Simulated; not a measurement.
Al

```
Al
1.0
     3.18874    0.00000    0.00000
     0.00000    3.18874   -3.18874
     0.00000    8.49879    8.49879
Al
8
Direct
  0.50000 0.25000 0.78140
  0.00000 0.75000 0.78140
  0.50000 0.75000 0.21860
  0.00000 0.25000 0.21860
  0.50000 0.25000 0.40620
  0.00000 0.75000 0.40620
  0.50000 0.75000 0.59380
  0.00000 0.25000 0.59380
```

Space group Cmme; a cell that goes back to a database of computed crystals (as listed there, or changed since), not necessarily the ambient phase.

Method: DFT r2SCAN, scalar-relativistic, plane waves, PAW.

The density is the valence pseudo-density of a PAW calculation; it isn't the true density close to the nuclei.

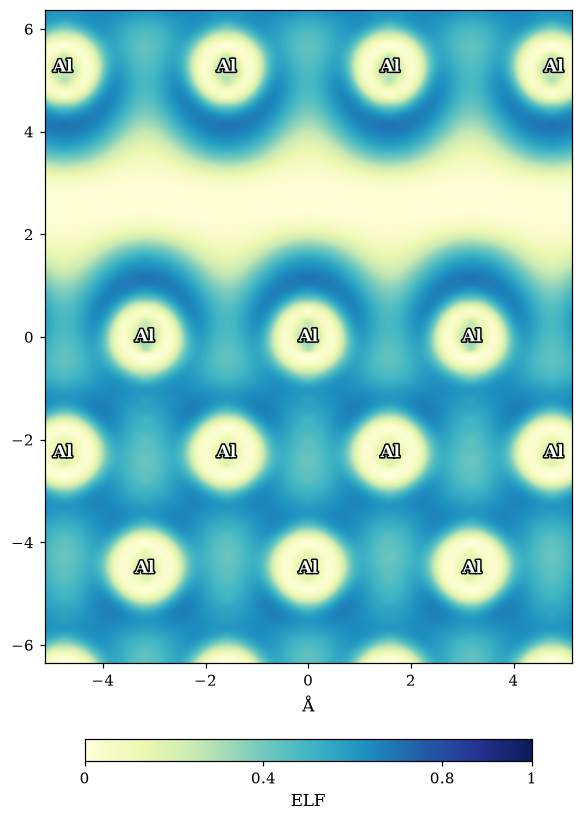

Figure 1. Electron localisation function on the (010) plane of the conventional cell.

> Read the bonding off the picture.

- The section cuts through Al sites.
- Al–Al (2.76 Å): the ELF peaks at about 0.65 between the atoms.

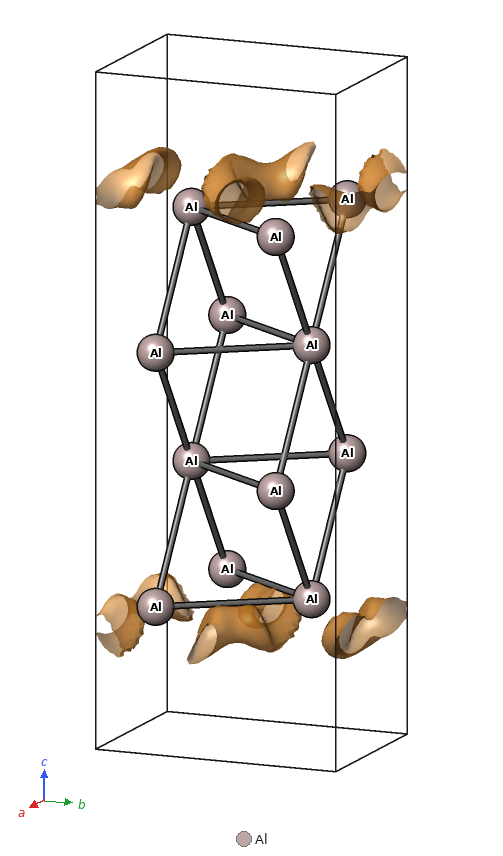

Figure 2. Isosurface of the ELF at 0.75 (orange), seen slightly off an axis. Core shells and regions of very low density are left out. Sticks mark near contacts.

> Where are the electrons localised?

At this value the surface marks out channels that run through the cell in one direction, counted in one cell of 8 atoms. Any copies at cell faces, edges or corners count once. There are no localised bonds or lone pairs at this value.

> Metal or insulator at this level of theory?

It is metallic or semimetallic at this level of theory: no gap opens.

Timing: the r2SCAN single point behind this (4 atoms in its input) took 35 s on 2 threads of Arm Neoverse V2, with a peak memory of 0.99 GiB. The command was `dft run input.yaml --threads 2 --pin off --max-ram 5120MiB --backend cpu --events-out ev --progress --plain --runs-dir out`. The host was shared with other jobs. The program was a development build.
